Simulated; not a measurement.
# SbPd: band-structure calculation

SbPd (4 atoms in the cell), computed with DFT PBEsol, scalar-relativistic, plane waves, PAW, no spin polarisation.

The structure derives from an entry of the Crystallography Open Database. Figures and captions count atoms from 1; the log counts them from 0 in places.

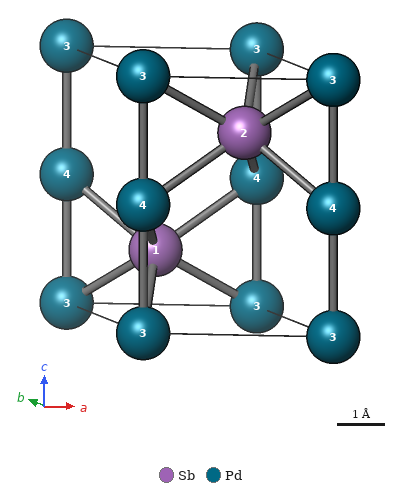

The input geometry (ball-and-stick view of the cell of the calculation, seen slightly off an axis; atoms are numbered from 1 in the order of the input). An atom can appear more than once, as a periodic image. Near neighbours in the periodic cell (some may lie outside the picture): Sb has 6 Pd at 2.74 Å; Pd has 2 Pd at 2.79 Å and 6 Sb at 2.74 Å.

Summary:

| quantity | value |
| --- | --- |
| outcome | converged |
| space group (tolerance 0.01 Å) | P6₃/mmc (194) |
| electrons treated | 66 |
| free energy | −26631.2997 eV |
| Fermi energy | 15.211 eV |
| gap on the k-point mesh | none (metallic) |
| pressure | 0.00 GPa |
| largest force (length of the vector) | under 0.001 eV/Å |
| hardware | 1 thread of Arm Neoverse V2, 24 GiB of memory available, shared host |
| wall time | 75 s |
| peak memory | 0.72 GiB |

Input file:
```yaml
crystal:
  lattice:
    - [4.0876598454, 0.0, 0.0]
    - [-2.0438299227, 3.5400172682, 0.0]
    - [0.0, 0.0, 5.5724367382]
  atoms:
    - { symbol: Sb, position: [0.3333333333, 0.6666666667, 0.25] }
    - { symbol: Sb, position: [0.6666666667, 0.3333333333, 0.75] }
    - { symbol: Pd, position: [0.0, 0.0, 0.0] }
    - { symbol: Pd, position: [0.0, 0.0, 0.5] }
basis:
  ecutwfc: 420
kpoints:
  mp_grid: { grid: [12, 12, 8] }
  band_path:
    path:
      - [[0.0, 0.0, 0.0], [0.5, 0.0, 0.0], [0.33333333, 0.33333333, 0.0], [0.0, 0.0, 0.0], [0.0, 0.0, 0.5], [0.5, 0.0, 0.5], [0.33333333, 0.33333333, 0.5], [0.0, 0.0, 0.5]]
      - [[0.5, 0.0, 0.5], [0.5, 0.0, 0.0]]
      - [[0.33333333, 0.33333333, 0.5], [0.33333333, 0.33333333, 0.0]]
    npoints: 14
hamiltonian:
  xc: pbesol
scf:
  occupations: { method: gaussian, width: 0.1 }
  n_extra_bands: 10
output:
  forces: true
  stress: true
  eigenvalues: true
  populations: true
  dos: { projected: true, de: 0.02, nscf_kmesh: { grid: [18, 18, 12] } }
  bader: true
  write_density: true
  write_potential: true
  elf: true
  volumetric_format: npy
```

Run as:
```bash
dft run input.yaml --threads 1 --pin off --max-ram 2560MiB --backend cpu --events-out ev --progress --plain --runs-dir out
```

Output:
```
scf.n_extra_bands = 10 over 33 filled bands (N_el = 66.0): the run solves 43 bands
Engine: dft, aarch64-unknown-linux-gnu
Pseudopotentials: kind: paw
Pseudopotential: Sb, paw, valence charge 15, recommended cutoff 420 eV (normal), Sb.paw
Pseudopotential: Pd, paw, valence charge 18, recommended cutoff 420 eV (normal), Pd.paw
Functional definition: PBEsol
  exchange = pbesol_x
  correlation = pbesol_c
Crystal: 4 atoms, lattice volume = 80.635 Å³
Basis set: ecut = 420 eV, 1579 PW (Γ), exchange–correlation on 60×60×80 points (8 copies of the dense FFT grid, shifted against one another)
Bands: 43, of which v1, the nominal top of the filled ones, is band 33 counted from 1 (32 counted from 0)
Symmetry: 24 space group operations
Space group: P63/mmc (ITA 194), of the structure as read, at distance tolerance 4.3e-5 Å
k-points: 95 of 1152
Non-local potential: Sb, projectors of the file, l = 0: 2, l = 1: 2, l = 2: 2, l = 3: 2
Non-local potential: Pd, projectors of the file, l = 0: 2, l = 1: 2, l = 2: 2, l = 3: 1
PAW form: soft (Blöchl's): semilocal exchange-correlation on the pseudo side does not see the compensation charge
PAW frozen core: Sb, regenerated for the run's functional, and the local potential with it (the file was generated under x = pbe(κ = 0.804, μ = 0.2195149727645171), c = pbe(β = 0.06672455060314922))
PAW frozen core: Pd, regenerated for the run's functional, and the local potential with it (the file was generated under x = pbe(κ = 0.804, μ = 0.2195149727645171), c = pbe(β = 0.06672455060314922))
PAW one-centre angular grid: Sb, 590 points (default); XC on 64 Gauss nodes
PAW one-centre angular grid: Pd, 590 points (default); XC on 64 Gauss nodes
Initial density: superposition of atomic densities (neutral atoms: chi_scale 0, normalization atom), corrected by the library's trained network
Initial wavefunctions: pseudopotential atomic-orbital guess
Functional: x = pbesol(κ = 0.804, μ = 0.12345679012345678), c = pbesol(β = 0.046)
SCF iter   1: F=—  HF=-26631.307372 eV  |F-HF|=—  |Δ(HF+E_count)|=         —  Δρ=6.76e-3  dr2=3.82e-2  ethr=1.77e-3  ⟨swp⟩=6.6  Hψ=17100  notcnv=0  defer=143
preconditioner: auto → LDOS  [metal: Δε(μ)=0.024 eV  Ē_g=19.970 eV  σ=0.100 eV  W_gap=0.14  n_scr=22 (ndim 8)  ℏωp=29.2 eV  f_vac=0.013  D(μ)=1.66/eV (n_scr^D=8)  β→1.0]
SCF iter   2: F=—  HF=-26631.306648 eV  |F-HF|=—  |Δ(HF+E_count)|=   7.25e-4  Δρ=6.03e-3  dr2=2.65e-2  ethr=5.79e-5  ⟨swp⟩=2.0  Hψ=8301  notcnv=0  defer=340
SCF iter   3: F=—  HF=-26631.299749 eV  |F-HF|=—  |Δ(HF+E_count)|=   6.90e-3  Δρ=4.87e-4  dr2=1.52e-4  ethr=4.02e-5  ⟨swp⟩=2.9  Hψ=6842  notcnv=0  defer=340
SCF iter   4: F=—  HF=-26631.299736 eV  |F-HF|=—  |Δ(HF+E_count)|=   1.37e-5  Δρ=5.39e-5  dr2=1.33e-6  ethr=2.30e-7  ⟨swp⟩=2.0  Hψ=5033  notcnv=0  defer=340
SCF iter   5: F=—  HF=-26631.299746 eV  |F-HF|=—  |Δ(HF+E_count)|=   1.00e-5  Δρ=1.07e-5  dr2=6.26e-8  ethr=2.02e-9  ⟨swp⟩=2.1  Hψ=5952  notcnv=0  defer=340
SCF iter   6: F=-26631.299746 eV  HF=-26631.299746 eV  |F-HF|=9.82e-10  |Δ(HF+E_count)|=   2.08e-8  Δρ=1.94e-6  dr2=3.31e-9  ethr=9.48e-11  ⟨swp⟩=11.6  Hψ=28654  notcnv=0
SCF 1 converged in 6 iterations: F = -26631.299746 eV  dr2 = 3.31e-9
  greatest PAW one-centre occupation: 0.999 electrons in one spin orbital (limit 2), on the Pd atom at site 3 (counted from 0), in its partial waves of l = 0
```

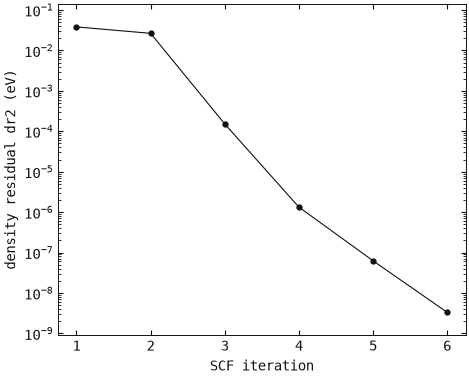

Convergence of the self-consistent field: density residual dr2 against the SCF iteration. The residual falls at every step.

```
NSCF: frozen V_eff on 129 k-points
NSCF: frozen V_eff on 259 k-points
SCF converged after 6 iterations
Free energy (F): -26631.299746 eV
Harris-Foulkes:  -26631.299746 eV  (|F-HF|=9.82e-10)
Internal energy: -26631.291634 eV  (E = F + TS)
E sigma→0 (E₀):  -26631.295690 eV
Entropy (-TS):   -0.008112 eV (-2.028 meV/atom)
Fermi energy:    15.210585 eV
--- Per-component energies (eV) ---
  E_band       = -656.698008
  E_kinetic    = 1447.569779
  E_local      = -7312.835952  (includes V_loc(G=0)·N_el)
  E_nonlocal   = 1169.169433
  E_hartree    = 3156.254814
  E_xc         = -612.709688
  E_vxc        = -618.898019  (∫ρ·V_xc dr)
  E_paw        = -16373.022520  (= ΣΔE_a)
  E_vpaw       = -1654.214053  (= ΣTr[D̂ρ^β])
  E_aug_tail   = 0.000388  (compensation charges beyond the density's cutoff)
  E_ewald      = -8106.986650
  E_core_change = 1.268762  (= ΣΔE_core)
  E_smearing   = -0.008112  (= −TS)
  E_closure    = -0.000000  (closes the sum)
  Σ components = -26631.299746   (vs F -26631.299746, Δ=0.00e0)
--- Forces (eV/Å), atoms counted from 1 ---
  atom   1  Sb    -0.00000000     0.00000000     0.00000000
  atom   2  Sb    -0.00000000    -0.00000000    -0.00000000
  atom   3  Pd     0.00000000     0.00000000     0.00000000
  atom   4  Pd     0.00000000    -0.00000000     0.00000000
  max |Σ_I F_I| component: 1.85e-17 eV/Å
--- Stress (GPa, compression-positive) ---
       -0.000342       0.000000       0.000000
        0.000000      -0.000342      -0.000000
        0.000000      -0.000000      -0.009343
  P = ⅓ Tr σ = -0.0033 GPa (-0.033 kbar)
--- Band table (eV; the first three rows and the last of 95) ---
  k-point 0: bands = ["-69.6368", "-69.6209", "-35.4849", "-35.4216", "-35.4216", "-35.4024", "-35.4024", "-35.2880", "-14.0132", "-14.0132", "-13.9918", "-13.9889", "-13.9889", "-13.9884", "-13.9840", "-13.9840", "-13.9792", "-13.9792", "3.0403", "6.4383", "9.0374", "9.9288", "9.9288", "10.3886", "11.2914", "11.2914", "11.8163", "11.8163", "12.8633", "12.8633", "15.1397", "15.7492", "15.7492", "17.8647", "18.2480", "18.3514", "18.3514", "20.6594", "21.1563", "21.1563", "23.8470", "23.8470", "23.9954"]
  k-point 1: bands = ["-69.6362", "-69.6215", "-35.4775", "-35.4209", "-35.4209", "-35.4031", "-35.4031", "-35.2956", "-14.0122", "-14.0122", "-13.9916", "-13.9896", "-13.9896", "-13.9885", "-13.9839", "-13.9839", "-13.9796", "-13.9796", "3.1142", "6.1169", "9.4089", "9.9843", "9.9843", "10.4650", "11.3325", "11.3325", "11.7264", "11.7264", "12.7420", "12.7420", "14.9648", "15.9411", "15.9411", "17.4251", "18.3080", "18.3080", "18.4471", "20.9520", "21.1684", "21.1684", "23.4961", "23.4961", "23.8040"]
  k-point 2: bands = ["-69.6345", "-69.6232", "-35.4563", "-35.4188", "-35.4188", "-35.4052", "-35.4052", "-35.3171", "-14.0094", "-14.0094", "-13.9918", "-13.9918", "-13.9912", "-13.9888", "-13.9836", "-13.9836", "-13.9806", "-13.9806", "3.3343", "5.4671", "10.1475", "10.1475", "10.1667", "10.6754", "11.4526", "11.4526", "11.4747", "11.4747", "12.4708", "12.4708", "14.5983", "16.4078", "16.4078", "16.4942", "18.1670", "18.1670", "18.9609", "21.2245", "21.2245", "21.4153", "22.8141", "22.8141", "23.4083"]
  k-point 94: bands = ["-69.6288", "-69.6288", "-35.4140", "-35.4140", "-35.4135", "-35.4135", "-35.3867", "-35.3867", "-14.0045", "-14.0045", "-13.9980", "-13.9980", "-13.9820", "-13.9820", "-13.9808", "-13.9808", "-13.9773", "-13.9773", "5.4881", "5.4881", "9.7662", "9.7662", "10.6303", "10.6303", "10.9855", "10.9855", "11.9954", "11.9954", "12.0282", "12.0282", "12.9904", "12.9904", "13.4283", "13.4283", "19.0407", "19.0407", "21.6610", "21.6610", "22.3176", "22.3176", "24.1073", "24.1073", "24.2808"]
--- Löwdin populations: 4 sites ---
  site symbol       q [e]
     0     Sb     15.4489
     1     Sb     15.4489
     2     Pd     17.3305
     3     Pd     17.3305
  spilling = 0.006686 (of n_electrons = 66.000000)
--- Bader charges: 4 sites ---
  site symbol  charge [e]  shift [e]
     0     Sb      0.4679     0.0001
     1     Sb      0.4679     0.0001
     2     Pd     -0.4679     0.0001
     3     Pd     -0.4679     0.0001
  estimated error of the sums over rays = 4.4e-4 e
```

File bader_charges.tsv:
```
# site	symbol	x_ang	y_ang	z_ang	partial_charge_e	electrons	volume_ang3	relative_density_drop	shared_charge_e	partial_wave_shift_e
# quadrature_error_electrons = 4.4e-4
0	Sb	0.0000	2.3600	1.3931	0.46789	50.53211	21.83	-	0.46789	0.00007
1	Sb	2.0438	1.1800	4.1793	0.46791	50.53209	21.83	-	0.46791	0.00007
2	Pd	0.0000	0.0000	0.0000	-0.46791	46.46791	18.48	-	-0.46791	0.00007
3	Pd	0.0000	0.0000	2.7862	-0.46789	46.46789	18.48	-	-0.46789	0.00007
```

File populations.tsv:
```
# site	symbol	l	j	q
# orbitals = lowdin
# n_electrons = 66.000000
# spilling = 0.006686
0	Sb	0_5S	-	1.845074
0	Sb	1_5P	-	3.604611
0	Sb	2_4D	-	9.999188
1	Sb	0_5S	-	1.845074
1	Sb	1_5P	-	3.604611
1	Sb	2_4D	-	9.999188
2	Pd	0_4S	-	1.996347
2	Pd	1_4P	-	5.994507
2	Pd	2_4D	-	9.339631
3	Pd	0_4S	-	1.996347
3	Pd	1_4P	-	5.994507
3	Pd	2_4D	-	9.339631
```

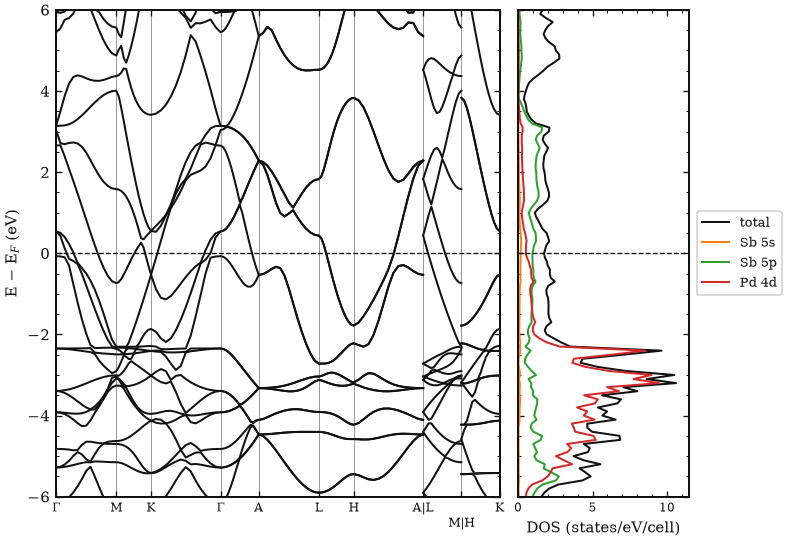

Band structure along Γ–M–K–Γ–A–L–H–A|L–M|H–K and density of states (projected on Löwdin-orthogonalised atomic shells), with energies from the Fermi level. Bands cross the Fermi level: a metal at this level of theory.

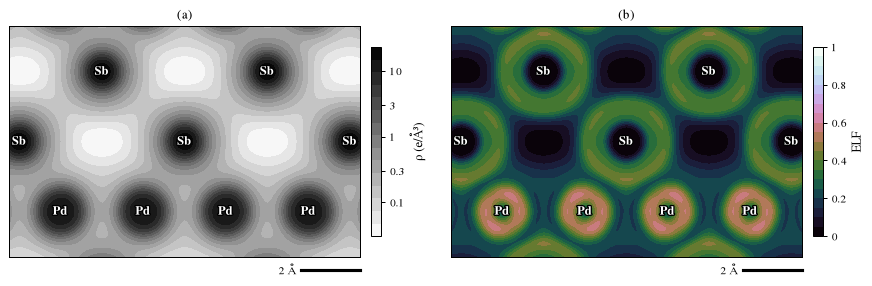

(a) valence charge density (pseudo); (b) ELF on the (110) plane of the conventional cell. The section cuts through Sb and Pd sites. Sb–Pd (2.74 Å): ρ is about 0.36 e/Å³ halfway; the ELF is about 0.40 at the midpoint, which marks nearly free electrons, as in a simple metal. Pd–Pd (2.79 Å): ρ is about 0.3 e/Å³ halfway; the ELF is about 0.20 at the midpoint (no localised pair between them). Away from the nuclei the density in this plane falls to 0.03 e/Å³ at its lowest. The strong features right at Pd lie inside the PAW spheres (semicore, d or f shells) and say nothing about bonding. The fields are those of the smooth PAW valence density.

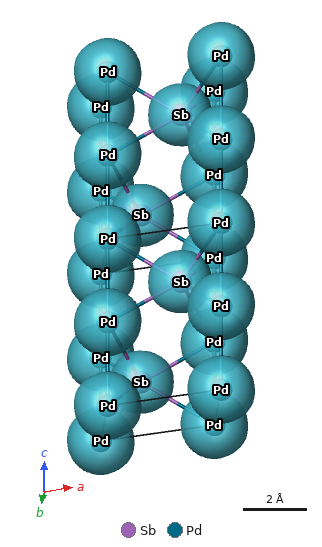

Isosurface of the valence charge density (pseudo) at 0.5 e/Å³ (cyan), seen at an oblique angle. Sticks mark near contacts. The outline is the cell set on symmetry axes. At this value the density breaks into separate islands; it holds about 80 % of the electrons treated as valence (semicore included). It is pinched off along the Sb–Pd (2.74 Å) and Pd–Pd (2.79 Å) contacts. On the grid the lowest density along these lines, outside the cores, is 0.36 e/Å³ (Sb–Pd, 2.74 Å) and 0.3 e/Å³ (Pd–Pd, 2.79 Å).
